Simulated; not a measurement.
HgSe

Input file:

```
crystal:
  lattice:
    - [0.0, 3.0921725086, 3.0921725086]
    - [3.0921725086, 0.0, 3.0921725086]
    - [3.0921725086, 3.0921725086, 0.0]
  atoms:
    - { symbol: Hg, position: [0.0, 0.0, 0.0] }
    - { symbol: Se, position: [0.75, 0.75, 0.75] }
basis:
  ecutwfc: 500
kpoints:
  mp_grid: { grid: [12, 12, 12] }
hamiltonian:
  xc: r2scan
scf:
  occupations: { method: gaussian, width: 0.1 }
output:
  forces: true
  stress: true
  eigenvalues: true
  write_density: true
  write_potential: true
  elf: true
  volumetric_format: npy
relax:
  adjacent_minimum: "off"
  f_tol: 0.01
  max_steps: 60
  cell: { stress_tol: 0.1 }
```

Run with:

```sh
dft run input.yaml --threads 1 --pin off --max-ram 2560MiB --backend cpu --events-out ev --progress --plain --runs-dir out
```

Below, planes, directions and counts refer to the conventional cell (a = 6.18 Å, b = 6.18 Å, c = 6.18 Å, α = 90.00°, β = 90.00°, γ = 90.00°).

The fields are those of the relaxed geometry.

Space group F-43m; a cell that goes back to a database of computed crystals (as listed there, or changed since), not necessarily the ambient phase.

Level of theory: DFT r2SCAN, scalar-relativistic, plane waves, PAW.

What will maps of the valence pseudo-density and electron localisation function show?

Answer. Hg–Se (2.68 Å): ρ is about 0.39 e/Å³ halfway; the ELF is about 0.35 at the midpoint and 0.20 at its lowest between the atoms.

Metal or insulator at this level of theory?

Answer. It is gapless in this calculation (a metal or semimetal).

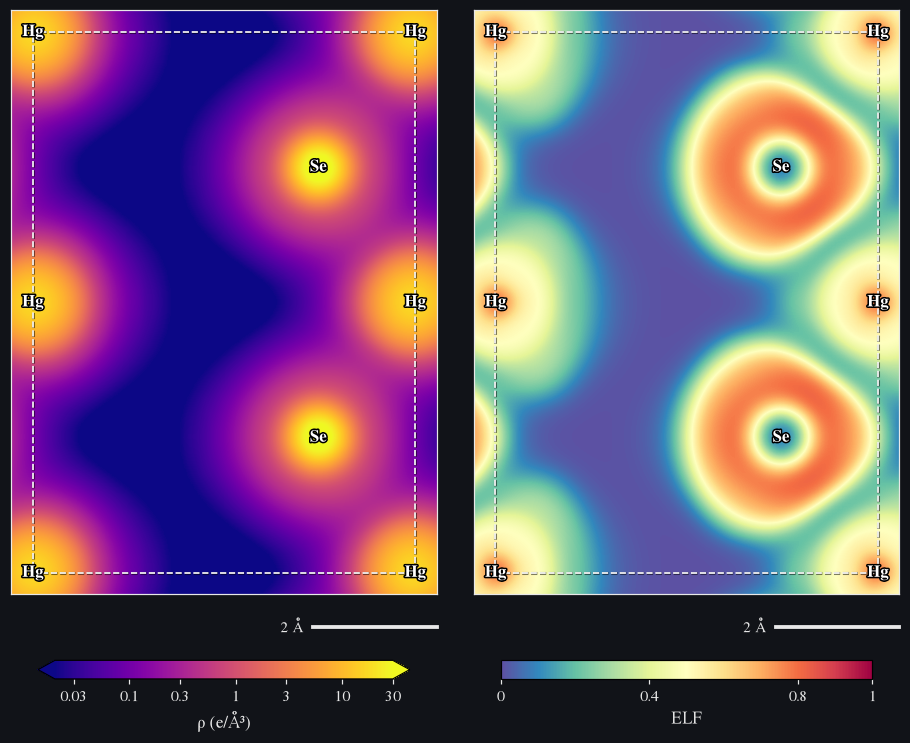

Computed valence pseudo-density and electron localisation function on the (101) plane of the conventional cell, in this order. 

Run time: the r2SCAN cell relaxation behind this (2 atoms in its input) needed 88 s of wall time on one thread of AMD EPYC 7571, with a peak memory of 0.62 GiB. The host was shared, so the time is rough. The program was a development build.
